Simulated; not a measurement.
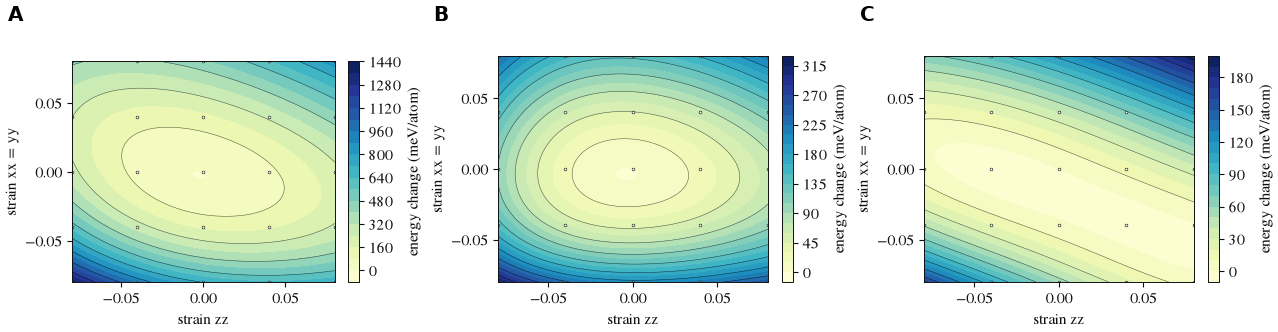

Each panel shows the map of the energy change over strain zz and strain xx = yy for one of these solids: Os, P6_3/mmc (No. 194), 14.0 Å³/atom; SnTe, Fm-3m (No. 225), 31.4 Å³/atom; TiH₂, I4/mmm (No. 139), 7.3 Å³/atom.

Calculation: biaxial strain in the xy plane and strain along z of a crystal, fractional coordinates fixed, by plane-wave density functional theory with PAW datasets, free energies less that of the undisturbed cell, pressure positive in compression. Level: PBEsol, no spin polarisation.

Q: Which panel belongs to which solid?

A: A is Os (energy change from 0 meV/atom to 1386 meV/atom); B is SnTe (energy change from 0 meV/atom to 316 meV/atom); C is TiH₂ (energy change from −5 meV/atom to 198 meV/atom).

For Os, limits of the calculation: reference crystal is not relaxed.

For SnTe, limits of the calculation: gap closes along the scan on a mesh chosen for the insulator; narrow smearing for a metal; reference crystal is not relaxed.

For TiH₂, limits of the calculation: reference crystal is not relaxed.

Time and hardware: 72 of the runs behind this (PBEsol single point; inputs of 2 to 3 atoms) needed 3 to 14 s of wall time each (median 7.9 s), on one thread of Arm Neoverse V1. The hosts were shared, so the times are rough. The program was a development build.
